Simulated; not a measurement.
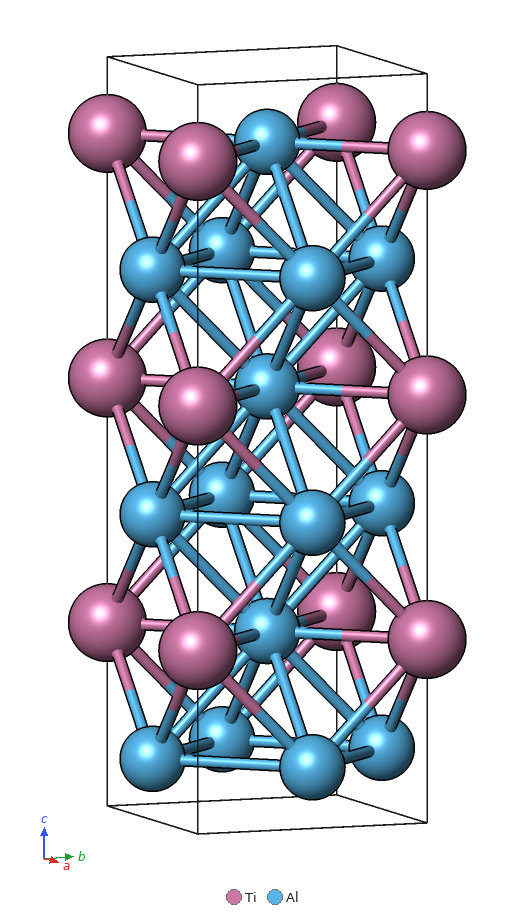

A ball-and-stick rendering, viewed slightly off an axis. The parallelepiped is the conventional unit cell. Cell: a = 3.956 Å, b = 3.956 Å, c = 12.117 Å, α = 90.00°, β = 90.00°, γ = 90.00°.

Describe the arrangement of the atoms.

The formula is TiAl$_{3}$. Space group P4mm (No. 99), lattice primitive tetragonal. Counting shared atoms by their share gives 3 Ti, 9 Al, or 12 atoms. Neighbours within bonding distance: Ti 12 and Al 8 to 12 (mean 11.1).

The cell started as a structure listed in the Materials Project. The cell was then strained or its atoms displaced on purpose. It went into a calculation with the program.

At this level of theory the run's own cell isn't at rest (force components up to 0.7 eV/Å), so its distances can differ from those at equilibrium, the more so the softer the solid.

The r2SCAN single point behind this (12 atoms in its input) took 59 s (wall time) on 2 threads of Intel Xeon Platinum 8259CL (Skylake/Cascade Lake), with a peak memory of 1.2 GiB. The host was shared with other jobs. The program was a development build.
